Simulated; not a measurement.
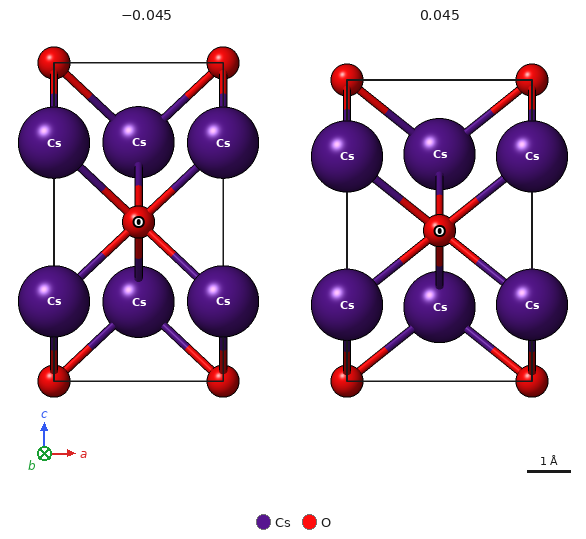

A crystal of CsO (set up in Immm), under biaxial strain in the a–b plane (c and atoms relaxed), with energies (extrapolated to zero smearing) counted from the relaxed crystal, which is the row at zero. The picture shows the first and the last member. The picture is a ball-and-stick view of the cell of the calculation, seen along the b axis.

Computed with an electronic-structure code: DFT LDA, scalar-relativistic, plane waves, PAW. (plane-wave cutoff 420 eV; k-point mesh 8 × 6 × 4; occupations gaussian; smearing width 0.02 eV; no spin polarisation; force threshold 0.008 eV/Å)

```csv
strain,energy (meV/atom),a (Å),b (Å),c (Å),band gap (eV)
−0.045,19.02,3.999,5.927,7.528,1.62
−0.03,?,?,?,?,?
−0.015,1.94,4.125,6.114,7.367,1.73
0.0,0.00,4.188,6.207,7.299,1.67
0.015,1.96,4.251,6.300,7.231,1.62
0.03,7.61,4.313,6.393,7.174,1.56
0.045,16.59,4.376,6.486,7.124,1.51
```

Estimate the missing row from the others, and compare with the calculation.

Answer. A parabola through three neighbouring rows (−0.045, −0.015, 0.0) gives, with Lagrange weights, (0.3333)(19.02) + (1.0000)(1.94) + (−0.3333)(0.00) = 8.28 meV/atom. The calculation gives 8.13 meV/atom (a = 4.062 Å, b = 6.021 Å, c = 7.445 Å). The estimate is 0.15 meV/atom too high. For the gap a parabola through the rows −0.045, −0.015, 0.0 gives 1.71 eV, and the calculation 1.67 eV (semilocal gaps, lower than measured ones as a rule). From the first member to the last: Cs–Cs 3.575 → 3.913 Å, Cs–Cs 3.754 → 3.508 Å, Cs–O 2.926 → 3.094 Å.

The whole series:

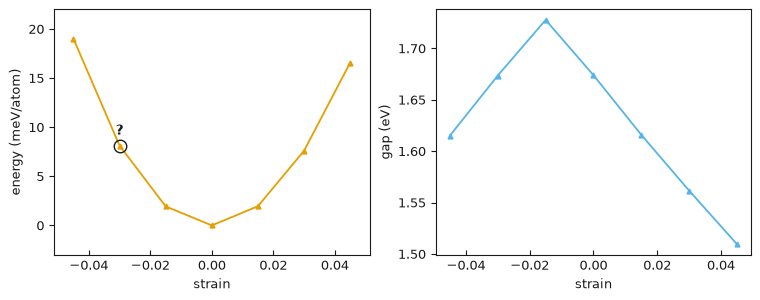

Whether another phase lies lower wasn't checked.

Wall time of the runs with 8 atoms in the input, where recorded: LDA single point, 22 s; LDA cell relaxation (6 runs), 2.9 to 3.6 min each. They ran on one thread of Intel Xeon Platinum 8375C (Ice Lake). Launch command: `dft run input.yaml --threads 1 --pin off --max-ram 2560MiB --backend cpu --events-out ev --progress --plain --runs-dir out`. The times give a sense of scale, and aren't a controlled comparison. The hosts were shared, and the program was a development build.
